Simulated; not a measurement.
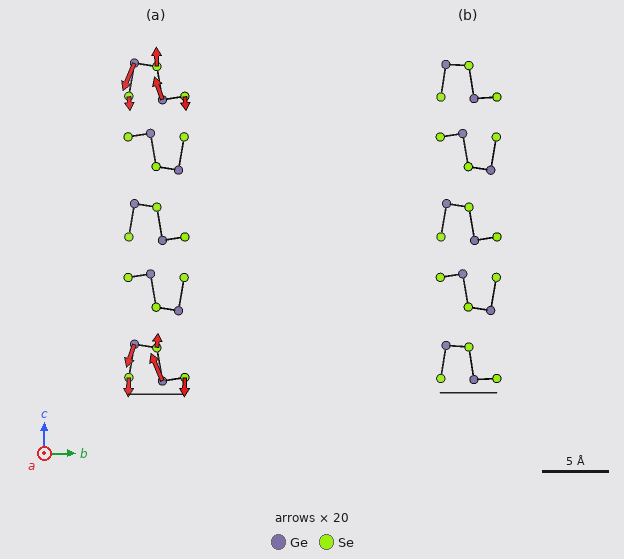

The structure of a slab of composition GeSe (cut from the Pnma phase) before (left) and after (right) a relaxation, at one scale. The red arrows give the displacements, 20 times their true length.

The picture is a ball-and-stick view of the 2 × 1 repeat of the cell, outlined in the plane, without the vacuum, seen along the a axis.

Case: (1 0 0) slab, atoms relaxed. The slab is the (1 0 0) face of GeSe.

Level of theory: DFT PBEsol, scalar-relativistic, plane waves, PAW. (plane-wave cutoff 420 eV; k-point mesh 9 × 8 × 1; occupations gaussian; smearing width 0.05 eV; no spin polarisation; dipole correction; atoms relaxed in a fixed cell; force threshold 0.02 eV/Å; at most 60 steps)

Q: Describe what moved and what it gained.

A: The largest moves relative to the layer's centre, 0.12 Å, are those of Ge atoms. By element the largest moves are Ge 0.12 Å, Se 0.08 Å. The lattice vectors keep their values. Among the contacts that change: Ge–Se 2.570 → 2.512 Å, Ge–Se 2.570 → 2.552 Å, Ge–Se 2.586 → 2.599 Å. Among the angles between lasting bonds that change: Ge–Se–Ge 102.2° → 98.4°, Se–Ge–Se 90.5° → 94.0°, Se–Ge–Se 90.5° → 93.4°. After 4 geometry steps the energy has fallen by 46.7 meV per cell of the calculation. The largest force component goes from 0.34 to 0.0099 eV/Å. Cost: 29 min on 2 threads of Intel(R) Xeon(R) Processor @ 2.50GHz (Skylake/Cascade Lake), with other jobs on the host, peak memory 2.8 GiB.
